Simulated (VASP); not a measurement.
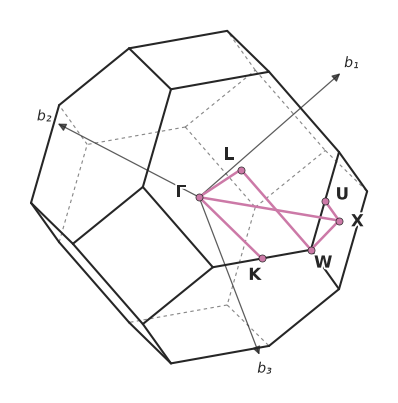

The first Brillouin zone and its special points. Crystal: TbO2, an entry of the Crystallography Open Database, as set up for an electronic-structure calculation. Symmetry computed with spglib at a tolerance of 0.002 Å; standard conventional cell.

Space group Fm-3m (No. 225); a = 5.220 Å, b = 5.220 Å, c = 5.220 Å, α = 90.00°, β = 90.00°, γ = 90.00°.

Labels and path follow the convention of Hinuma et al. (2017), as computed by seekpath; the arrows show the directions of the reciprocal primitive vectors b₁, b₂, b₃, in which coordinates are given; lengths include the factor 2π.

> List the special points with their coordinates and distances from Γ.

```json
{"point": "Γ", "k₁": "0", "k₂": "0", "k₃": "0", "length of k (1/Å)": "0.000"}
{"point": "X", "k₁": "1/2", "k₂": "0", "k₃": "1/2", "length of k (1/Å)": "1.204"}
{"point": "L", "k₁": "1/2", "k₂": "1/2", "k₃": "1/2", "length of k (1/Å)": "1.042"}
{"point": "W", "k₁": "1/2", "k₂": "1/4", "k₃": "3/4", "length of k (1/Å)": "1.346"}
{"point": "K", "k₁": "3/8", "k₂": "3/8", "k₃": "3/4", "length of k (1/Å)": "1.277"}
{"point": "U", "k₁": "5/8", "k₂": "1/4", "k₃": "5/8", "length of k (1/Å)": "1.277"}
```

> What is the zone's volume?

(2π)³ over the primitive cell's volume of 35.56 Å³: 6.98 Å⁻³.

The PBE single point behind this (3 atoms in its input) needed 3.8 min on one MPI rank of Intel Xeon 6975P-C (Granite Rapids). Command: `mpirun -np 1 vasp_std > vasp.out`. The host was shared with other jobs, which can slow a run.
